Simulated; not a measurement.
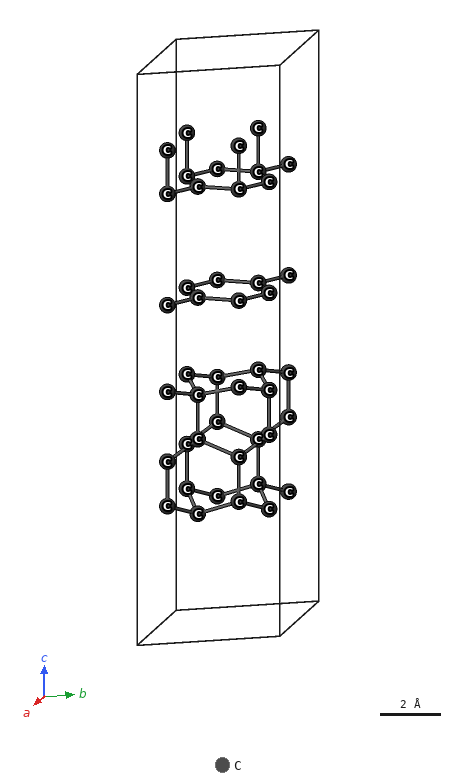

The starting structure (ball-and-stick view of the 2 × 2 repeat of the cell, with the vacuum cut short, seen slightly off an axis). An atom can appear more than once, as a periodic image. Near neighbours in the periodic cell (some may lie outside the picture): C has 3 C at 1.44 to 1.53 Å; C has 4 C at 1.44 to 1.56 Å; C has 1 C at 1.52 Å.

# Run report: C, geometry relaxation (part 1 of 3)

C (slab, 11 atoms in the cell), computed with DFT PBEsol, scalar-relativistic, plane waves, PAW, spin-polarised.

The structure derives from an entry of the Crystallography Open Database. The input holds or restrains some coordinates. It belongs to a series of runs on one base structure; here: C put at a top C site. Figures and captions count atoms from 1; the log counts them from 0 in places.

The program's output
```
Engine: dft, x86_64-unknown-linux-gnu
Pseudopotentials: kind: paw
Pseudopotential: C, paw, valence charge 4, recommended cutoff 420 eV (normal), C.paw
Functional definition: PBEsol
  exchange = pbesol_x
  correlation = pbesol_c
Crystal: 11 atoms, lattice volume = 150.569 Å³
Basis set: ecut = 420 eV, 2883 PW (Γ), exchange–correlation on 36×36×384 points (8 copies of the dense FFT grid, shifted against one another)
Bands: 34, of which v1, the nominal top of the filled ones, is band 22 counted from 1 (21 counted from 0)
Symmetry: 6 space group operations
k-points: 19 of 144 (time reversal used)
Non-local potential: C, projectors of the file, l = 0: 2, l = 1: 2, l = 2: 1
PAW form: soft (Blöchl's): semilocal exchange-correlation on the pseudo side does not see the compensation charge
PAW frozen core: C, regenerated for the run's functional, and the local potential with it (the file was generated under x = pbe(κ = 0.804, μ = 0.2195149727645171), c = pbe(β = 0.06672455060314922))
PAW one-centre angular grid: C, 110 points (default); XC on 64 Gauss nodes
Initial density: superposition of atomic densities (neutral atoms: chi_scale 0, normalization atom)
Starting moments: Σ|m| = 2 μB on 1 of 11 sites
Initial wavefunctions: pseudopotential atomic-orbital guess
Functional: x = pbesol(κ = 0.804, μ = 0.12345679012345678), c = pbesol(β = 0.046)
SCF iter   1: F=—  HF=-2705.818112 eV  |F-HF|=—  |Δ(HF+E_count)|=         —  Δρ=5.46e-2 (↑5.46e-2 ↓4.74e-2)  dr2=4.19e1  dr2_m=6.96e-1  M=0.444 μB ∫|m|=0.627 μB  β_m=0.30  ethr=3.10e-3  p=-0.000 e·Å  D=-1.43e-8 V/Å  ΔV_dip=0.00 eV  dr2_dipole=2.84e1  V_vac-E_F(+/−)=8.00/8.00 eV  ⟨swp⟩=8.2  Hψ=7461  notcnv=0  defer=43
efield: sawtooth ramp at fractional position 0.0180 (placed from the atoms, in the widest stretch of the axis that holds none; the zero of the levels goes with the place), width 0.0400; the density the first Hamiltonian is built on has a dipole p = -0.000 e·Å; the dipole correction subtracts the counter field D = -1.43e-8 V/Å, which shifts the + side's vacuum level by +0.00 eV against the − side's; the planar-averaged density in the ramp window peaks in size at 3.9e-8 e/Å³
preconditioner: auto → LDOS  [metal: Δε(μ)=0.027 eV  Ē_g=15.573 eV  σ=0.050 eV  W_gap=0.29  n_scr=18 (ndim 8)  ℏωp=20.1 eV  f_vac=0.418  D(μ)=7.02/eV (n_scr^D=30)]
spin=Collinear: LDOS preconditioning applied to the charge; magnetization (m = ρ↑ − ρ↓) channel mixes plain (no charge-response kernel on spin).
SCF iter   2: F=—  HF=-2703.867870 eV  |F-HF|=—  |Δ(HF+E_count)|=    1.95e0  Δρ=3.49e-2 (↑3.40e-2 ↓3.49e-2)  dr2=6.00e0  dr2_m=4.68e-1  M=0.277 μB ∫|m|=0.484 μB  β_m=0.30  ethr=3.10e-3  p=0.034 e·Å  D=4.12e-2 V/Å  ΔV_dip=-1.15 eV  dr2_dipole=3.55e-1  V_vac-E_F(+/−)=6.69/7.84 eV  ⟨swp⟩=2.7  Hψ=2628  notcnv=0  defer=229  κ⁻¹=1.0e0(r=1)
SCF iter   3: F=—  HF=-2703.176075 eV  |F-HF|=—  |Δ(HF+E_count)|=   6.92e-1  Δρ=2.30e-2 (↑2.21e-2 ↓2.30e-2)  dr2=2.00e0  dr2_m=2.67e-1  M=0.251 μB ∫|m|=0.409 μB  β_m=0.30  ethr=3.10e-3  p=0.022 e·Å  D=2.64e-2 V/Å  ΔV_dip=-0.74 eV  dr2_dipole=3.16e-1  V_vac-E_F(+/−)=6.69/7.42 eV  ⟨swp⟩=3.2  Hψ=2589  notcnv=0  defer=245  κ⁻¹=7.8e-2(r=2)
SCF iter   4: F=—  HF=-2703.077947 eV  |F-HF|=—  |Δ(HF+E_count)|=   9.81e-2  Δρ=1.75e-2 (↑1.75e-2 ↓1.68e-2)  dr2=1.94e0  dr2_m=1.69e-1  M=0.193 μB ∫|m|=0.330 μB  β_m=0.30  ethr=3.10e-3  p=0.009 e·Å  D=1.09e-2 V/Å  ΔV_dip=-0.30 eV  dr2_dipole=5.06e-1  V_vac-E_F(+/−)=6.91/7.21 eV  ⟨swp⟩=2.1  Hψ=1173  notcnv=0  defer=244  κ⁻¹=1.0e-2(r=3)
SCF iter   5: F=—  HF=-2702.938765 eV  |F-HF|=—  |Δ(HF+E_count)|=   1.39e-1  Δρ=9.45e-3 (↑9.43e-3 ↓9.45e-3)  dr2=4.82e-1  dr2_m=9.76e-2  M=0.171 μB ∫|m|=0.289 μB  β_m=0.30  ethr=3.10e-3  p=0.001 e·Å  D=1.69e-3 V/Å  ΔV_dip=-0.05 eV  dr2_dipole=9.70e-2  V_vac-E_F(+/−)=6.81/6.85 eV  ⟨swp⟩=3.2  Hψ=2584  notcnv=0  defer=232  κ⁻¹=1.1e-3(r=4)
SCF iter   6: F=—  HF=-2702.972974 eV  |F-HF|=—  |Δ(HF+E_count)|=   3.42e-2  Δρ=7.05e-3 (↑5.24e-3 ↓7.05e-3)  dr2=2.25e-1  dr2_m=4.50e-2  M=0.219 μB ∫|m|=0.274 μB  β_m=0.30  ethr=1.10e-3  p=0.004 e·Å  D=5.30e-3 V/Å  ΔV_dip=-0.15 eV  dr2_dipole=1.40e-1  V_vac-E_F(+/−)=6.55/6.70 eV  ⟨swp⟩=1.5  Hψ=1079  notcnv=0  defer=232  κ⁻¹=1.5e-4(r=5)
SCF iter   7: F=—  HF=-2702.991834 eV  |F-HF|=—  |Δ(HF+E_count)|=   1.89e-2  Δρ=6.27e-3 (↑6.27e-3 ↓4.75e-3)  dr2=4.38e-1  dr2_m=3.71e-2  M=0.146 μB ∫|m|=0.221 μB  β_m=0.30  ethr=5.12e-4  p=-0.007 e·Å  D=-7.99e-3 V/Å  ΔV_dip=0.22 eV  dr2_dipole=3.40e-1  V_vac-E_F(+/−)=6.49/6.26 eV  ⟨swp⟩=2.8  Hψ=2141  notcnv=0  defer=247  κ⁻¹=3.7e-5(r=6)
SCF iter   8: F=—  HF=-2703.020443 eV  |F-HF|=—  |Δ(HF+E_count)|=   2.86e-2  Δρ=5.39e-3 (↑3.46e-3 ↓5.39e-3)  dr2=1.19e0  dr2_m=1.98e-2  M=0.164 μB ∫|m|=0.196 μB  β_m=0.57  ethr=5.12e-4  p=-0.003 e·Å  D=-3.31e-3 V/Å  ΔV_dip=0.09 eV  dr2_dipole=1.10e0  V_vac-E_F(+/−)=6.39/6.30 eV  ⟨swp⟩=2.1  Hψ=1167  notcnv=0  defer=247
Mixer restart at iter 8: flushing history
spin-set hold released at iteration 8 (site moments contracting): the magnetisation degrees of freedom join the quasi-Newton model from the next iteration; the mixer history was flushed
SCF iter   9: F=—  HF=-2703.038791 eV  |F-HF|=—  |Δ(HF+E_count)|=   1.83e-2  Δρ=5.50e-3 (↑5.50e-3 ↓2.03e-3)  dr2=1.24e0  dr2_m=1.34e-2  M=0.075 μB ∫|m|=0.133 μB  β_m=0.25  ethr=5.12e-4  p=-0.018 e·Å  D=-2.22e-2 V/Å  ΔV_dip=0.62 eV  dr2_dipole=8.76e-1  V_vac-E_F(+/−)=6.76/6.14 eV  ⟨swp⟩=1.9  Hψ=1718  notcnv=0  defer=247
density mixer auto → msr1: a metal under ldos (density of states about μ 0.95 of a free-electron gas's, 18 screened modes)
SCF iter  10: F=—  HF=-2703.023741 eV  |F-HF|=—  |Δ(HF+E_count)|=   1.51e-2  Δρ=4.31e-3 (↑4.31e-3 ↓3.42e-3)  dr2=5.22e-2  dr2_m=2.02e-2  M=0.025 μB ∫|m|=0.106 μB  β_m=0.18  ethr=5.12e-4  p=-0.011 e·Å  D=-1.35e-2 V/Å  ΔV_dip=0.38 eV  dr2_dipole=3.96e-2  V_vac-E_F(+/−)=6.55/6.17 eV  ⟨swp⟩=1.3  Hψ=1104  notcnv=0  defer=247
SCF iter  11: F=—  HF=-2703.028905 eV  |F-HF|=—  |Δ(HF+E_count)|=   5.16e-3  Δρ=3.21e-3 (↑3.21e-3 ↓2.80e-3)  dr2=1.30e-2  dr2_m=1.23e-2  M=0.035 μB ∫|m|=0.106 μB  β_m=0.40  ethr=1.19e-4  p=-0.010 e·Å  D=-1.22e-2 V/Å  ΔV_dip=0.34 eV  dr2_dipole=5.81e-3  V_vac-E_F(+/−)=6.51/6.17 eV  ⟨swp⟩=1.5  Hψ=1715  notcnv=0  defer=242
SCF iter  12: F=—  HF=-2703.038403 eV  |F-HF|=—  |Δ(HF+E_count)|=   9.50e-3  Δρ=1.38e-3 (↑1.38e-3 ↓1.22e-3)  dr2=3.74e-3  dr2_m=2.27e-3  M=0.038 μB ∫|m|=0.105 μB  β_m=0.68  ethr=2.95e-5  p=-0.010 e·Å  D=-1.18e-2 V/Å  ΔV_dip=0.33 eV  dr2_dipole=1.32e-3  V_vac-E_F(+/−)=6.46/6.13 eV  ⟨swp⟩=2.0  Hψ=1645  notcnv=0  defer=242
SCF iter  13: F=—  HF=-2703.041818 eV  |F-HF|=—  |Δ(HF+E_count)|=   3.41e-3  Δρ=1.46e-3 (↑1.46e-3 ↓9.89e-4)  dr2=2.07e-2  dr2_m=1.97e-3  M=0.021 μB ∫|m|=0.178 μB  β_m=0.84  ethr=8.51e-6  p=-0.009 e·Å  D=-1.08e-2 V/Å  ΔV_dip=0.30 eV  dr2_dipole=2.01e-2  V_vac-E_F(+/−)=6.40/6.10 eV  ⟨swp⟩=2.2  Hψ=1946  notcnv=0  defer=242  recentre
SCF iter  14: F=-2703.045116 eV  HF=-2703.042641 eV  |F-HF|=2.48e-3  |Δ(HF+E_count)|=   8.23e-4  Δρ=1.60e-3 (↑1.54e-3 ↓1.60e-3)  dr2=5.35e-4  dr2_m=3.37e-3  M=0.027 μB ∫|m|=0.228 μB  β_m=0.92  ethr=8.51e-6  p=-0.010 e·Å  D=-1.18e-2 V/Å  ΔV_dip=0.33 eV  dr2_dipole=3.50e-4  V_vac-E_F(+/−)=6.42/6.09 eV  ⟨swp⟩=1.1  Hψ=1306  notcnv=0  defer=241
SCF iter  15: F=-2703.044176 eV  HF=-2703.050314 eV  |F-HF|=6.14e-3  |Δ(HF+E_count)|=   7.67e-3  Δρ=3.49e-3 (↑3.49e-3 ↓2.89e-3)  dr2=1.22e-2  dr2_m=1.40e-2  M=0.003 μB ∫|m|=0.426 μB  β_m=0.36  ethr=1.22e-6  p=-0.010 e·Å  D=-1.20e-2 V/Å  ΔV_dip=0.33 eV  dr2_dipole=8.16e-3  V_vac-E_F(+/−)=6.41/6.08 eV  ⟨swp⟩=2.7  Hψ=1898  notcnv=0  defer=241  recentre
SCF iter  16: F=-2703.055618 eV  HF=-2703.052157 eV  |F-HF|=3.46e-3  |Δ(HF+E_count)|=   1.84e-3  Δρ=3.69e-3 (↑3.69e-3 ↓3.22e-3)  dr2=8.23e-3  dr2_m=1.64e-2  M=-0.002 μB ∫|m|=0.458 μB  β_m=0.31  ethr=1.22e-6  p=-0.010 e·Å  D=-1.22e-2 V/Å  ΔV_dip=0.34 eV  dr2_dipole=4.93e-3  V_vac-E_F(+/−)=6.41/6.07 eV  ⟨swp⟩=1.6  Hψ=1071  notcnv=0  defer=241
SCF iter  17: F=-2703.100949 eV  HF=-2703.088986 eV  |F-HF|=1.20e-2  |Δ(HF+E_count)|=   3.68e-2  Δρ=6.29e-3 (↑6.29e-3 ↓5.48e-3)  dr2=2.40e-2  dr2_m=4.77e-2  M=-0.020 μB ∫|m|=0.821 μB  β_m=0.35  ethr=1.22e-6  p=-0.011 e·Å  D=-1.31e-2 V/Å  ΔV_dip=0.37 eV  dr2_dipole=1.28e-2  V_vac-E_F(+/−)=6.42/6.05 eV  ⟨swp⟩=3.1  Hψ=2407  notcnv=0  defer=241
SCF iter  18: F=-2703.253761 eV  HF=-2703.190892 eV  |F-HF|=6.29e-2  |Δ(HF+E_count)|=   1.02e-1  Δρ=7.05e-3 (↑7.05e-3 ↓6.93e-3)  dr2=5.96e-3  dr2_m=6.69e-2  M=0.013 μB ∫|m|=1.267 μB  β_m=0.92  ethr=1.22e-6  p=-0.013 e·Å  D=-1.57e-2 V/Å  ΔV_dip=0.44 eV  dr2_dipole=9.12e-5  V_vac-E_F(+/−)=6.43/5.99 eV  ⟨swp⟩=3.8  Hψ=3070  notcnv=0  defer=244
SCF iter  19: F=-2703.027427 eV  HF=-2703.051319 eV  |F-HF|=2.39e-2  |Δ(HF+E_count)|=   1.40e-1  Δρ=3.71e-3 (↑3.71e-3 ↓2.98e-3)  dr2=2.32e-2  dr2_m=1.53e-2  M=-0.002 μB ∫|m|=0.443 μB  β_m=0.92  ethr=1.22e-6  p=-0.010 e·Å  D=-1.24e-2 V/Å  ΔV_dip=0.34 eV  dr2_dipole=1.65e-2  V_vac-E_F(+/−)=6.41/6.07 eV  ⟨swp⟩=4.7  Hψ=3655  notcnv=0  defer=254  recentre
SCF iter  20: F=-2703.037060 eV  HF=-2703.077967 eV  |F-HF|=4.09e-2  |Δ(HF+E_count)|=   2.66e-2  Δρ=6.30e-3 (↑6.30e-3 ↓4.71e-3)  dr2=6.16e-2  dr2_m=4.17e-2  M=-0.018 μB ∫|m|=0.740 μB  β_m=0.42  ethr=1.22e-6  p=-0.011 e·Å  D=-1.34e-2 V/Å  ΔV_dip=0.37 eV  dr2_dipole=2.30e-2  V_vac-E_F(+/−)=6.41/6.04 eV  ⟨swp⟩=3.0  Hψ=2395  notcnv=0  defer=251  recentre
SCF iter  21: F=-2703.331387 eV  HF=-2703.344986 eV  |F-HF|=1.36e-2  |Δ(HF+E_count)|=   2.67e-1  Δρ=3.30e-3 (↑2.97e-3 ↓3.30e-3)  dr2=2.17e-2  dr2_m=1.19e-2  M=0.040 μB ∫|m|=1.704 μB  β_m=0.72  ethr=1.22e-6  p=-0.017 e·Å  D=-2.03e-2 V/Å  ΔV_dip=0.57 eV  dr2_dipole=7.30e-3  V_vac-E_F(+/−)=6.42/5.86 eV  ⟨swp⟩=5.0  Hψ=3906  notcnv=0  defer=251
SCF iter  22: F=-2703.160617 eV  HF=-2703.130304 eV  |F-HF|=3.03e-2  |Δ(HF+E_count)|=   2.15e-1  Δρ=7.22e-3 (↑6.55e-3 ↓7.22e-3)  dr2=1.94e-2  dr2_m=6.51e-2  M=-0.013 μB ∫|m|=1.035 μB  β_m=0.72  ethr=1.22e-6  p=-0.014 e·Å  D=-1.67e-2 V/Å  ΔV_dip=0.47 eV  dr2_dipole=1.61e-2  V_vac-E_F(+/−)=6.41/5.95 eV  ⟨swp⟩=5.0  Hψ=4299  notcnv=0  defer=253  recentre
SCF iter  23: F=-2703.323964 eV  HF=-2703.310723 eV  |F-HF|=1.32e-2  |Δ(HF+E_count)|=   1.80e-1  Δρ=4.74e-3 (↑4.08e-3 ↓4.74e-3)  dr2=1.31e-2  dr2_m=2.60e-2  M=0.029 μB ∫|m|=1.586 μB  β_m=0.72  ethr=1.22e-6  p=-0.021 e·Å  D=-2.58e-2 V/Å  ΔV_dip=0.72 eV  dr2_dipole=2.55e-3  V_vac-E_F(+/−)=6.41/5.69 eV  ⟨swp⟩=4.6  Hψ=3566  notcnv=0  defer=255  recentre
SCF iter  24: F=-2702.114883 eV  HF=-2703.422612 eV  |F-HF|=1.31e0  |Δ(HF+E_count)|=   1.12e-1  Δρ=4.33e-3 (↑3.85e-3 ↓4.33e-3)  dr2=1.30e0  dr2_m=1.96e-3  M=-0.042 μB ∫|m|=1.626 μB  β_m=0.40  ethr=1.22e-6  p=-0.016 e·Å  D=-1.90e-2 V/Å  ΔV_dip=0.53 eV  dr2_dipole=3.61e-2  V_vac-E_F(+/−)=6.53/6.00 eV  ⟨swp⟩=4.4  Hψ=4003  notcnv=0  defer=258  recentre
SCF iter  25: F=-2703.342200 eV  HF=-2703.351141 eV  |F-HF|=8.94e-3  |Δ(HF+E_count)|=   7.15e-2  Δρ=2.18e-3 (↑2.15e-3 ↓2.18e-3)  dr2=1.43e-2  dr2_m=5.70e-3  M=0.035 μB ∫|m|=1.714 μB  β_m=0.36  ethr=1.22e-6  p=-0.029 e·Å  D=-3.50e-2 V/Å  ΔV_dip=0.97 eV  dr2_dipole=1.79e-3  V_vac-E_F(+/−)=6.44/5.47 eV  ⟨swp⟩=4.3  Hψ=3324  notcnv=0  defer=258
SCF iter  26: F=-2703.350821 eV  HF=-2703.357102 eV  |F-HF|=6.28e-3  |Δ(HF+E_count)|=   5.96e-3  Δρ=9.84e-4 (↑9.78e-4 ↓9.84e-4)  dr2=6.31e-3  dr2_m=1.04e-3  M=0.037 μB ∫|m|=1.787 μB  β_m=0.54  ethr=1.22e-6  p=-0.035 e·Å  D=-4.15e-2 V/Å  ΔV_dip=1.15 eV  dr2_dipole=1.49e-3  V_vac-E_F(+/−)=6.42/5.27 eV  ⟨swp⟩=3.3  Hψ=3083  notcnv=0  defer=250
SCF iter  27: F=-2703.355185 eV  HF=-2703.357581 eV  |F-HF|=2.40e-3  |Δ(HF+E_count)|=   4.79e-4  Δρ=3.70e-4 (↑3.70e-4 ↓2.26e-4)  dr2=1.93e-3  dr2_m=8.62e-5  M=0.032 μB ∫|m|=1.774 μB  β_m=0.50  ethr=1.22e-6  p=-0.032 e·Å  D=-3.86e-2 V/Å  ΔV_dip=1.07 eV  dr2_dipole=6.20e-4  V_vac-E_F(+/−)=6.41/5.34 eV  ⟨swp⟩=2.8  Hψ=2050  notcnv=0  defer=250
SCF iter  28: F=-2703.357155 eV  HF=-2703.357422 eV  |F-HF|=2.67e-4  |Δ(HF+E_count)|=   1.59e-4  Δρ=1.26e-4 (↑1.26e-4 ↓8.27e-5)  dr2=1.93e-4  dr2_m=1.06e-5  M=0.029 μB ∫|m|=1.778 μB  β_m=0.57  ethr=1.22e-6  p=-0.031 e·Å  D=-3.70e-2 V/Å  ΔV_dip=1.03 eV  dr2_dipole=1.00e-4  V_vac-E_F(+/−)=6.41/5.37 eV  ⟨swp⟩=2.1  Hψ=1691  notcnv=0  defer=250
SCF iter  29: F=-2703.357295 eV  HF=-2703.357377 eV  |F-HF|=8.19e-5  |Δ(HF+E_count)|=   4.46e-5  Δρ=1.70e-4 (↑1.39e-4 ↓1.70e-4)  dr2=8.31e-5  dr2_m=2.94e-5  M=0.026 μB ∫|m|=1.785 μB  β_m=0.54  ethr=4.39e-7  p=-0.030 e·Å  D=-3.57e-2 V/Å  ΔV_dip=0.99 eV  dr2_dipole=3.90e-5  V_vac-E_F(+/−)=6.40/5.41 eV  ⟨swp⟩=2.0  Hψ=1789  notcnv=0  defer=250
SCF iter  30: F=-2703.357404 eV  HF=-2703.357416 eV  |F-HF|=1.27e-5  |Δ(HF+E_count)|=   3.89e-5  Δρ=5.32e-5 (↑3.98e-5 ↓5.32e-5)  dr2=1.33e-5  dr2_m=2.57e-6  M=0.026 μB ∫|m|=1.780 μB  β_m=0.50  ethr=5.11e-8  p=-0.030 e·Å  D=-3.57e-2 V/Å  ΔV_dip=1.00 eV  dr2_dipole=3.00e-6  V_vac-E_F(+/−)=6.41/5.41 eV  ⟨swp⟩=26.6  Hψ=16886  notcnv=0
SCF iter  31: F=-2703.357419 eV  HF=-2703.357419 eV  |F-HF|=3.05e-7  |Δ(HF+E_count)|=   2.34e-6  Δρ=2.83e-5 (↑2.74e-5 ↓2.83e-5)  dr2=9.02e-7  dr2_m=1.02e-6  M=0.025 μB ∫|m|=1.778 μB  β_m=0.59  ethr=3.02e-8  p=-0.030 e·Å  D=-3.58e-2 V/Å  ΔV_dip=1.00 eV  dr2_dipole=9.41e-9  V_vac-E_F(+/−)=6.41/5.41 eV  ⟨swp⟩=16.6  Hψ=11926  notcnv=0
SCF iter  32: F=-2703.357411 eV  HF=-2703.357421 eV  |F-HF|=9.30e-6  |Δ(HF+E_count)|=   1.95e-6  Δρ=2.51e-5 (↑2.07e-5 ↓2.51e-5)  dr2=6.79e-6  dr2_m=5.65e-7  M=0.024 μB ∫|m|=1.777 μB  β_m=0.59  ethr=2.05e-9  p=-0.030 e·Å  D=-3.57e-2 V/Å  ΔV_dip=0.99 eV  dr2_dipole=3.32e-6  V_vac-E_F(+/−)=6.41/5.41 eV  ⟨swp⟩=14.4  Hψ=11025  notcnv=0
SCF iter  33: F=-2703.357406 eV  HF=-2703.357422 eV  |F-HF|=1.64e-5  |Δ(HF+E_count)|=   1.69e-6  Δρ=2.00e-5 (↑2.00e-5 ↓1.99e-5)  dr2=1.41e-5  dr2_m=3.14e-7  M=0.022 μB ∫|m|=1.775 μB  ethr=2.05e-9  p=-0.030 e·Å  D=-3.60e-2 V/Å  ΔV_dip=1.00 eV  dr2_dipole=3.02e-6  V_vac-E_F(+/−)=6.41/5.40 eV  ⟨swp⟩=15.3  Hψ=11319  notcnv=0
at 5 of the mixer's solves, the last at iteration 20, it left a direction of its history that read negative out of its fit and stepped the other way along it
SCF 1 converged in 33 iterations: F = -2703.357406 eV  dr2 = 1.41e-5
  greatest PAW one-centre occupation: 0.768 electrons in one spin orbital (limit 2), on the C atom at site 10 (counted from 0), in its partial waves of l = 0
relax step   1: F+E_penalty+E_count = -2703.35740587 eV  Δ(F+E_penalty+E_count) = +0.000e0 eV  max|allowed force component| = 2.604e0 eV/Å  Δτ_max = 0.0000 Å  (33 SCF iters, dr2 threshold 2.25e-5 eV, accepted)
Initial density: handed on by an earlier stage of this run
Starting moments: Σ|m| = 2 μB on 1 of 11 sites; this step starts from the density that it was given
Initial wavefunctions: those handed on with the density
iter 1 solved again at ethr=1.71e-3 eV; its pass at ethr=3.10e-3 eV (dr2=7.51e-1 eV) is discarded
```

Run time: the PBEsol relaxation behind this (11 atoms in its input) needed 2.1 min of wall time on 2 threads of AMD EPYC 7R43 (Zen 3), with a peak memory of 0.51 GiB. Launch command: `dft run input.yaml --threads 2 --pin off --max-ram 5120MiB --backend cpu --events-out ev --progress --plain --runs-dir out`. The host was shared with other jobs. The program was a development build.
